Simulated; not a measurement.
# MnSi$_{15}$C$_{16}$ (charge +1): single-point calculation (part 2 of 2)

MnSi$_{15}$C$_{16}$ (defect cell, 32 atoms in the cell, total charge +1); DFT, PBE, plane waves, PAW, spin-polarised; cutoff 420 eV, 2×2×2 k-mesh, Fermi–Dirac smearing of 1 eV, collinear spins. The structure derives from a Materials Project entry. Some settings of this run were made unusual or wrong on purpose.

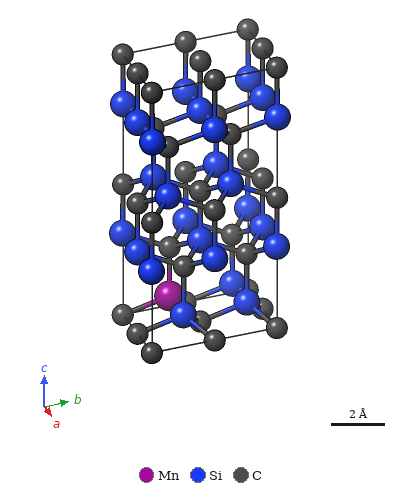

Figure 1. The structure (ball-and-stick view of the cell of the calculation, seen slightly off an axis). An atom can appear more than once, as a periodic image.

Output, continued
```
Per-site moments (μB) at R_I (Å): [(-9.054876676911434e-7, 0.7821454483995326), (-1.5569129730505176e-9, 0.774485894723768), (-1.5569128709413426e-9, 0.774485894723768), (-1.5569129330947225e-9, 0.7744858947237675), (-2.789539101200851e-9, 0.7790450936871035), (-2.789539121861658e-9, 0.7790450936871038), (-1.7730050403808169e-9, 0.7816096121938975), (-2.789539076337835e-9, 0.7790450936871034), (4.370466907832726e-9, 0.7768555029600623), (4.370466899235883e-9, 0.7768555029600623), (4.370466954192666e-9, 0.7768555029600618), (5.593468003547111e-9, 0.7769824166746637), (1.767721877477082e-9, 0.775121075031284), (1.7677218624529987e-9, 0.7751210750312841), (1.7677218740656217e-9, 0.7751210750312841), (6.9877539646260235e-9, 0.7788855551263495), (5.717107679693947e-9, 0.7821454483995326), (-3.6839387592762277e-8, 0.7768555029600624), (-3.683938758367418e-8, 0.7768555029600618), (-3.683938760081876e-8, 0.7768555029600623), (-1.951084082574247e-8, 0.775121075031284), (-1.9510840841311803e-8, 0.7751210750312841), (-2.5127653016588843e-8, 0.7812019910469495), (-1.9510840938688262e-8, 0.7751210750312841), (1.7111182643958656e-8, 0.7808926069941511), (1.8545301987939308e-8, 0.7769824166746637), (1.7111182605416563e-8, 0.7808926069941509), (1.711118263917215e-8, 0.780892606994151), (7.186134052252418e-8, 0.7900743758913937), (-3.2796512132379526e-8, 0.7744858947237675), (7.186134053313264e-8, 0.7900743758913941), (7.18613404925533e-8, 0.7900743758913941)]
Free energy (F): -17472.607787 eV
Harris-Foulkes:  -17472.607787 eV  (|F-HF|=1.08e-8)
Internal energy: -17451.080113 eV  (E = F + TS)
E sigma→0 (E₀):  -17461.843950 eV
Entropy (-TS):   -21.527675 eV (-672.740 meV/atom)
Fermi energy:    10.608551 eV
--- Per-component energies (eV) ---
  E_band       = 137.625166
  E_kinetic    = 2403.015837
  E_local      = -4850.019001  (includes V_loc(G=0)·N_el)
  E_nonlocal   = 1039.605991
  E_hartree    = 1901.333304
  E_xc         = -1727.124608
  E_vxc        = -1823.363811  (∫ρ·V_xc dr)
  E_paw        = -10573.792082  (= ΣΔE_a)
  E_vpaw       = -434.272904  (= ΣTr[D̂ρ^β])
  E_aug_tail   = 0.000177  (compensation charges beyond the density's cutoff)
  E_ewald      = -5644.099731
  E_smearing   = -21.527675  (= −TS)
  E_closure    = -0.000000  (closes the sum)
  E_deformation_potential = 18.070206  (in the stress; not in F)
  Σ components = -17472.607787   (vs F -17472.607787, Δ=0.00e0)
--- Forces (eV/Å), atoms counted from 1 ---
  atom   1  Mn    -0.00000000    -0.00000000     0.35219183
  atom   2  Si    -0.00000000    -0.69553996     0.54667925
  atom   3  Si    -0.60235527     0.34776998     0.54667925
  atom   4  Si     0.60235527     0.34776998     0.54667925
  atom   5  Si     0.08175350    -0.04720041    -0.04403693
  atom   6  Si    -0.08175350    -0.04720041    -0.04403693
  atom   7  Si     0.00000000     0.00000000    -0.32553066
  atom   8  Si     0.00000000     0.09440081    -0.04403693
  atom   9  Si     0.61166992     0.35314779     0.15188725
  atom  10  Si    -0.61166992     0.35314779     0.15188725
  atom  11  Si    -0.00000000    -0.70629558     0.15188725
  atom  12  Si     0.00000000     0.00000000     0.07278017
  atom  13  Si    -0.25040850    -0.14457341    -0.95854411
  atom  14  Si     0.25040850    -0.14457341    -0.95854411
  atom  15  Si     0.00000000     0.28914683    -0.95854411
  atom  16  Si    -0.00000000    -0.00000000    -0.41083194
  atom  17  C     -0.00000000     0.00000000    -1.42883811
  atom  18  C      0.00000000     0.05953589    -0.09276444
  atom  19  C      0.05155959    -0.02976794    -0.09276444
  atom  20  C     -0.05155959    -0.02976794    -0.09276444
  atom  21  C     -0.04783157     0.02761557     0.36103870
  atom  22  C      0.04783157     0.02761557     0.36103870
  atom  23  C      0.00000000     0.00000000     0.75415914
  atom  24  C     -0.00000000    -0.05523114     0.36103870
  atom  25  C      0.00000000     0.14495442    -0.06445209
  atom  26  C     -0.00000000    -0.00000000    -0.01245105
  atom  27  C     -0.12553421    -0.07247721    -0.06445209
  atom  28  C      0.12553421    -0.07247721    -0.06445209
  atom  29  C      0.00000000     0.86591080     0.38110489
  atom  30  C      0.00000000     0.00000000     0.15576100
  atom  31  C     -0.74990075    -0.43295540     0.38110489
  atom  32  C      0.74990075    -0.43295540     0.38110489
  max |Σ_I F_I| component: 2.21e-5 eV/Å
--- Band table (eV; the first three rows and the last of 8) ---
  k-point 0 ↑: bands = ["-68.7426", "-37.5402", "-37.5282", "-37.5282", "-5.8065", "-4.6974", "-4.4510", "-2.5174", "-2.5174", "-2.4882", "-2.3170", "-2.0900", "-2.0900", "-1.7467", "-1.5754", "-1.5754", "-1.3915", "-0.8912", "-0.8912", "-0.8719", "0.9202", "1.1023", "1.1023", "1.1446", "1.4518", "1.4518", "2.0735", "2.3744", "2.5065", "2.5065", "2.9324", "2.9324", "4.6342", "4.7208", "4.7840", "4.7840", "5.1371", "5.2893", "5.3795", "5.3795", "6.2314", "6.3291", "6.3291", "6.4926", "6.9616", "6.9616", "7.0173", "7.2215", "7.2425", "7.2860", "7.2860", "7.4949", "7.4949", "7.7397", "7.7397", "7.8559", "7.8559", "7.9159", "8.1914", "8.1914", "8.3535", "8.4628", "8.4628", "8.7767", "8.7767", "9.0283", "9.2008", "9.2008", "10.3862", "10.3862", "11.3230", "11.6869", "11.6869", "11.7253", "12.0420", "12.0420", "13.1197", "13.1303", "13.1303", "13.7295", "13.8821", "13.8821", "14.5177", "14.5177", "14.5284", "14.7120", "15.0254", "15.3179", "15.3179", "15.4324", "15.6143", "15.6866", "15.6866", "15.8273", "16.4477", "16.4477", "16.6963", "16.7123", "16.8277", "16.8277", "16.9402", "17.1025", "17.1025", "17.3164", "17.3164", "17.5927", "17.5927", "18.0939", "18.1195", "18.1195", "18.3673", "18.7325", "18.8948", "18.8948", "19.5398", "19.5398", "19.7072", "19.7903", "19.7903", "19.7912", "19.9673", "20.0862", "20.0917", "20.0917", "20.4606", "20.8684", "20.8684", "20.8981", "21.2969", "21.2999", "21.2999", "21.6139", "21.6139", "21.9588", "21.9588", "22.0727", "22.9822", "22.9822", "23.2988", "23.3450", "23.3450", "23.4305", "23.6262"]
  k-point 1 ↑: bands = ["-68.7426", "-37.5402", "-37.5282", "-37.5282", "-5.6487", "-5.2997", "-3.3881", "-3.1730", "-2.4501", "-2.4501", "-2.4036", "-2.2240", "-2.2240", "-1.9200", "-1.4273", "-1.4273", "-1.1792", "-1.0337", "-1.0337", "-0.9914", "1.3669", "1.4404", "1.4404", "1.6146", "1.7762", "1.7762", "2.1029", "2.1029", "2.1630", "2.2750", "2.2750", "2.4084", "2.6908", "4.7357", "5.6186", "5.6186", "5.6595", "5.8473", "5.8473", "6.0164", "6.3675", "6.3675", "6.3726", "6.5751", "6.7710", "6.7710", "6.9486", "6.9486", "6.9674", "6.9862", "6.9862", "7.4751", "7.5892", "7.6289", "7.6289", "7.8169", "7.9503", "7.9503", "8.0422", "8.1205", "8.1205", "8.3272", "8.3272", "8.3677", "8.8801", "8.8801", "9.1451", "9.1451", "10.4528", "10.4528", "11.1512", "11.9707", "11.9707", "12.0819", "12.2404", "12.2404", "13.0100", "13.0100", "13.1601", "13.7449", "13.8757", "13.8757", "13.9193", "14.5863", "14.6804", "14.6804", "15.3730", "15.5322", "15.5322", "15.7529", "15.9489", "15.9489", "16.0388", "16.0992", "16.5217", "16.5217", "16.7236", "16.7236", "16.8123", "16.8213", "16.8418", "16.8418", "17.0514", "17.0514", "17.2361", "17.4808", "17.4808", "17.5767", "17.6869", "17.6869", "17.7171", "18.2326", "18.2326", "18.5333", "19.1297", "19.3925", "19.3925", "19.5823", "19.7209", "19.8089", "19.8089", "19.9608", "20.0777", "20.2589", "20.2589", "21.7346", "21.7346", "21.8259", "21.8259", "22.2216", "22.2504", "22.2850", "22.2868", "22.2868", "22.4745", "22.4745", "22.8511", "22.9340", "22.9340", "23.3184", "23.3184", "23.4022", "23.4022"]
  k-point 2 ↑: bands = ["-68.7426", "-37.5402", "-37.5282", "-37.5282", "-4.8434", "-4.6986", "-3.7589", "-3.6455", "-3.6363", "-3.3081", "-2.8978", "-2.7405", "-2.0897", "-1.9305", "-1.7519", "-1.6943", "-1.4869", "-1.1690", "-0.6174", "-0.6074", "1.8523", "2.0930", "2.2363", "2.3534", "2.4206", "2.5147", "2.6553", "3.4167", "3.6091", "4.0303", "4.1492", "4.1592", "4.1999", "4.3000", "4.3885", "4.4938", "4.6077", "4.8230", "4.8807", "5.2204", "5.2748", "5.5313", "5.7451", "5.8604", "6.0333", "6.1667", "6.3668", "6.4549", "6.5409", "6.7442", "6.8160", "6.8260", "6.9173", "7.1582", "7.2205", "7.2843", "7.3105", "7.5123", "7.5971", "7.7249", "7.7590", "7.8155", "8.0117", "8.3129", "8.3836", "8.5290", "8.6069", "8.8077", "10.4694", "10.7255", "11.1610", "11.6687", "12.1176", "13.2474", "13.2977", "13.5355", "13.6995", "13.9507", "14.1078", "14.1574", "14.3096", "14.5934", "14.8402", "15.1422", "15.3388", "15.6248", "15.7162", "15.8948", "16.1429", "16.2322", "16.3883", "16.7270", "16.9330", "17.0530", "17.1772", "17.2026", "17.2568", "17.3244", "17.4158", "17.4523", "17.5568", "17.7045", "18.0144", "18.0965", "18.1362", "18.2919", "18.3685", "18.4050", "18.5213", "18.5565", "18.6503", "18.6554", "18.8635", "18.9187", "18.9804", "18.9948", "19.0722", "19.1610", "19.2885", "19.4299", "19.4306", "19.5694", "19.7560", "19.9817", "20.0392", "20.1361", "20.1565", "20.2133", "20.2783", "20.4034", "20.5676", "20.7379", "21.0600", "21.2647", "21.3743", "21.7378", "21.8095", "21.9419", "22.1024", "22.2567", "22.2619", "22.3233", "22.5532"]
  k-point 3 ↓: bands = ["-68.7426", "-37.5402", "-37.5282", "-37.5282", "-4.6429", "-4.5904", "-4.4407", "-4.1070", "-2.7732", "-2.7349", "-2.6111", "-2.5125", "-2.4844", "-2.3684", "-2.2079", "-1.7698", "-1.2369", "-0.9857", "-0.8609", "-0.8537", "2.1233", "2.1647", "2.2419", "2.4970", "2.9140", "2.9323", "3.0434", "3.0760", "3.1174", "3.2197", "3.3159", "4.1385", "4.6832", "4.7464", "4.7863", "4.8079", "4.8708", "4.9108", "5.2206", "5.2237", "5.2963", "5.3869", "5.4896", "5.7505", "5.7681", "5.8763", "5.9184", "5.9374", "6.1150", "6.2377", "6.4959", "7.0775", "7.1267", "7.1554", "7.2409", "7.6501", "7.7169", "7.7175", "7.8127", "7.8381", "7.9004", "8.0785", "8.1516", "8.2175", "8.4199", "8.4257", "8.5649", "8.7434", "10.3796", "10.8194", "11.2527", "11.8520", "12.0569", "13.3803", "13.4229", "13.5631", "13.5876", "13.7638", "13.9085", "14.0033", "14.2760", "14.9952", "15.1199", "15.1953", "15.2493", "15.3438", "15.5914", "15.8002", "15.8437", "16.2249", "16.2812", "16.4824", "16.4946", "16.5240", "16.5736", "17.0343", "17.4329", "17.7447", "17.7963", "17.8481", "17.8536", "17.8739", "17.9684", "17.9763", "18.0088", "18.1047", "18.4350", "18.5738", "18.6467", "18.6672", "18.7410", "18.7933", "18.9121", "19.0231", "19.0398", "19.2382", "19.4362", "19.5392", "19.5918", "19.6277", "19.7452", "19.8724", "19.9019", "19.9886", "20.0066", "20.0240", "20.0472", "20.1178", "20.2220", "20.2515", "20.3796", "20.4328", "20.5099", "20.8814", "21.0570", "21.4109", "21.6394", "21.7530", "22.0717", "22.0802", "22.2504", "22.4145", "22.5438"]
```

Outcome

```csv
quantity,value
outcome,converged
electrons treated,138
free energy,−17472.6078 eV
Fermi energy,10.609 eV
gap on the k-point mesh,none (metallic)
net moment of the cell,0.00 μB
integrated absolute moment,0.00 μB
largest force (length of the vector),1.429 eV/Å
wall time,9 s (CPU time 31 s)
peak memory,1.4 GiB
```

Diagnosis

The input was spoiled on purpose: a smearing of electronvolts (`scf.occupations`). So wide a smearing fills empty bands and washes out gaps and moments. The run converged all the same; its numbers are those of the faulty input and shouldn't be used. The program warns: some starting moments were not kept. The cell is charged and computed with a neutralising background, so its energy and pressure depend on the cell and aren't those of a real crystal.

Hardware: 4 threads of Intel Xeon 6975P-C (Granite Rapids). The host was shared, and the program was a development build.
